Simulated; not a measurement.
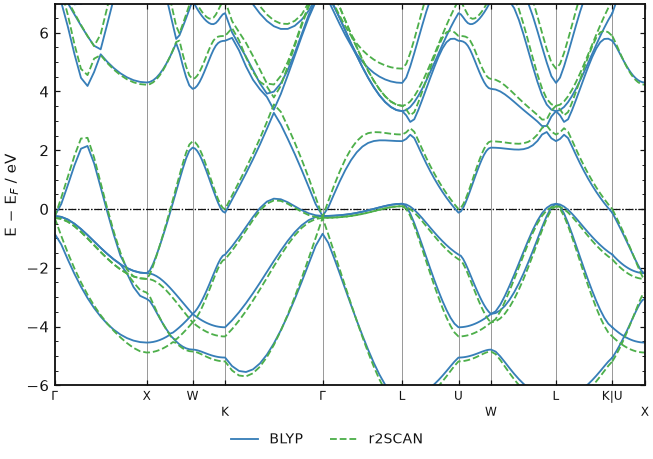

Band structures of rocksalt InAs, space group Fm-3m, 2 atoms in the primitive cell (cubic a = 5.755 Å), by two methods on the same cell. Each is counted from its own Fermi level.

### How do the methods compare?

Both give a metal. Levels within 1 eV of the Fermi level in either run differ by 0.11 eV on average and by 0.54 eV at most (at Γ). Filled levels 1 to 5 eV under it lie 0.16 eV higher on average in BLYP than in r2SCAN.

Settings. BLYP: built-in PAW, no spin polarisation, no spin-orbit coupling, 8×8×8 k mesh, 420 eV cutoff, Fermi-Dirac smearing of 0.05 eV. r2SCAN: built-in PAW, no spin polarisation, no spin-orbit coupling, 8×8×8 k mesh, 500 eV cutoff, Fermi-Dirac smearing of 0.05 eV.

Bands are joined in order of energy. The cell is at −2 GPa in r2SCAN and 4 GPa in BLYP. Spin-orbit coupling is left out, which matters for In and As. The PAW data sets were made with another functional. The usual form of InAs is zincblende.

Wall time of the runs with 2 atoms in the input: BLYP band structure, 3.6 s; r2SCAN band structure, 8.9 s. They ran on 2 threads of Arm Neoverse V1. The times give a sense of scale, and aren't a controlled comparison. The hosts were shared, and the program was a development build.
